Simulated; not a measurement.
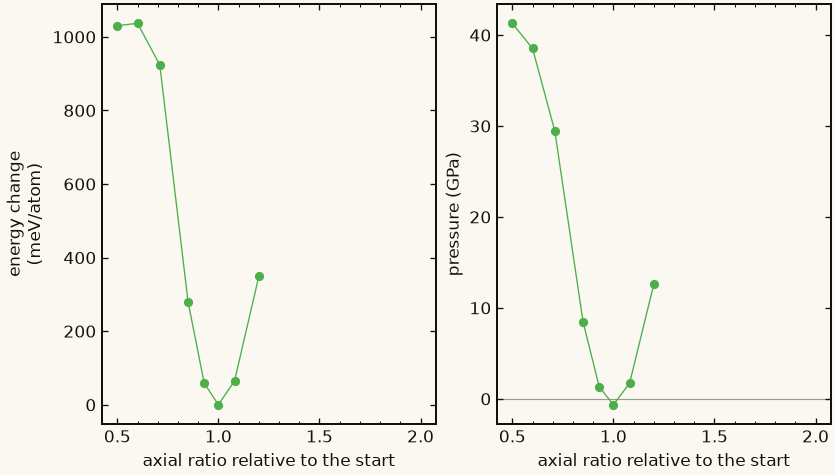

Plotted: energy change and pressure against relative axial ratio for Rh, space group Fm-3m (No. 225).

The given structure:
```yaml
crystal:
  lattice:
    - [0.00000, 1.90155, 1.90155]
    - [1.90155, 0.00000, 1.90155]
    - [1.90155, 1.90155, 0.00000]
  atoms:
    - { symbol: Rh, position: [0.00000, 0.00000, 0.00000] }
```

Method: deformation of a crystal at fixed volume, lengths along the axis scaled against those across it, fractional coordinates fixed, by plane-wave density functional theory with PAW datasets, free energies less that of the undisturbed cell, pressure positive in compression; scalar-relativistic. Level: r2SCAN, no spin polarisation.

- wave cutoff: 500 eV
- k mesh: 24×24×24
- occupations: Gaussian
- smearing width: 0.15 eV
- k shift: (0, 0, 0) (mesh steps)
- start: as given
- path: trigonal
- axis direction: (0.5774, 0.5774, 0.5774) (Cartesian unit vector)

The points at relative axial ratio 1.41, 1.70 and 2.00 are left out of the plot. What values does the calculation give there?

```json
{"axial ratio relative to the start": "1.41", "energy change (meV/atom)": "1152", "pressure (GPa)": "46"}
{"axial ratio relative to the start": "1.70", "energy change (meV/atom)": "2785", "pressure (GPa)": "111"}
{"axial ratio relative to the start": "2.00", "energy change (meV/atom)": "5085", "pressure (GPa)": "195"}
```

Keep in mind: reference crystal is not relaxed.

Timing: 11 of the runs behind this (r2SCAN single point) needed 15 to 41 s of wall time each (median 33 s), on one thread of Arm Neoverse V1. Launch command: `dft run input.yaml --threads 1 --pin off --max-ram 2560MiB --backend cpu --events-out ev --progress --plain --runs-dir out`. The hosts were shared, and the program was a development build.
